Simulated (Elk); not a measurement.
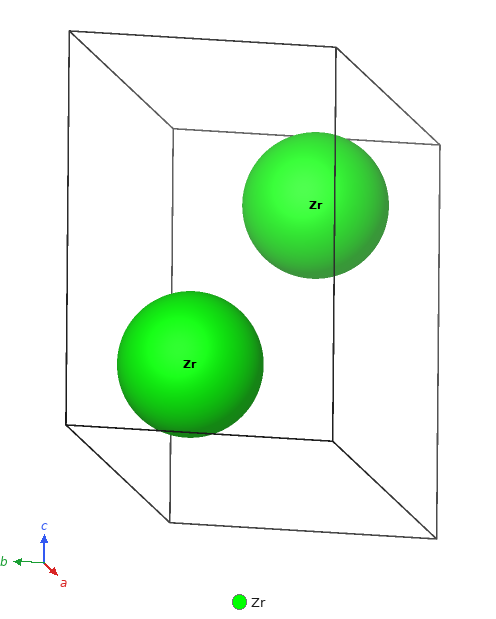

We look at a spheres-only model of the crystal from a general direction. Thin lines show the unit cell, with boundary atoms drawn in all their periodic places.

Lattice: a = 3.232 Å, b = 3.204 Å, c = 5.148 Å, α = 89.57°, β = 88.85°, γ = 119.13°.

> What is the number of atoms per cell?

2 (zirconium), counting shared atoms by their share.

> What is the undistorted parent?

Strictly the space group is P-1 (No. 2, within 0.01 Å). It is a distorted form of a primitive hexagonal structure, space group P6_3/mmc (No. 194) within 0.25 Å: hexagonal close-packed (Mg type).

The structure was taken from a structure as deposited in the Crystallography Open Database. The cell was then strained or its atoms displaced on purpose. It was run through Elk as a DFT input.

Cost: the Elk run behind this (2 atoms in its input) took 3.1 min of wall time on one thread of Arm Neoverse N1. The command was `OMP_NUM_THREADS=1 elk`. The host was shared with other jobs.
